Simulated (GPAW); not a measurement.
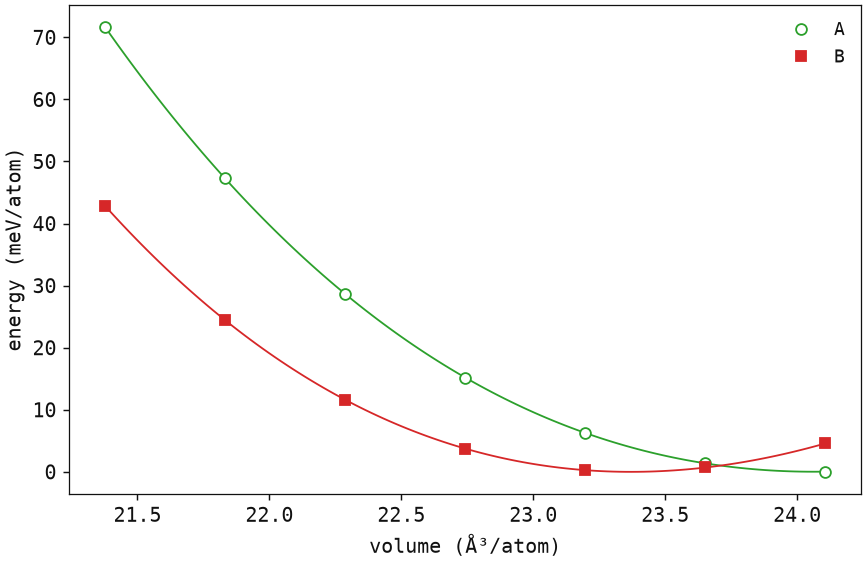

The figure compares two calculations of the energy against volume, each curve from its own zero. The first is for GaAs, space group P6_3mc (No. 186).

The cell holds 4 atoms.

Calculation (GPAW 26.7.0): PAW DFT in plane waves, on a grid or in atomic orbitals, no spin polarisation; energies at scaled volumes of the given cell, shape and fractions fixed, counted from the fit's minimum, third-order Birch-Murnaghan fit. Level: vdW-DF-cx.

| setting | value |
| --- | --- |
| k mesh | 6×6×3 |
| occupations | Fermi–Dirac |
| smearing width | 0.05 eV |
| potentials | GPAW PAW data sets (gpaw data 1.2.1) |
| wave cutoff | 600 eV |
| program settings | basis pw |

In the second, the level changes from vdW-DF-cx to optB88-vdW.

Question: Which of A and B is the second calculation, and what did the change do?

Answer: A. The equilibrium volume rises from 23.37 to 24.06 Å³/atom (+3.0 %) and the bulk modulus falls from 67.3 to 59.4 GPa (−12 %).

For vdW-DF-cx, limits of the calculation: the atomic fractions, and in a volume scan the shape, are frozen while scaling, which makes layered, chain and framework solids too stiff.

For optB88-vdW, limits of the calculation: the fit and the printed pressures may not fully agree, or the minimum may lie near the end of the range; the atomic fractions, and in a volume scan the shape, are frozen while scaling, which makes layered, chain and framework solids too stiff.

V0 and the bulk modulus come from third-order Birch–Murnaghan fits.

Wall-clock times with 4 atoms in the input: optB88-vdW equation of state, 95 s on one thread of Intel Xeon Platinum 8488C (Sapphire Rapids); vdW-DF-cx equation of state, 2.4 min on one thread of Intel Xeon Platinum 8259CL (Skylake/Cascade Lake). Each time covers all that its run computed. The hosts were shared with other jobs, which can slow a run.
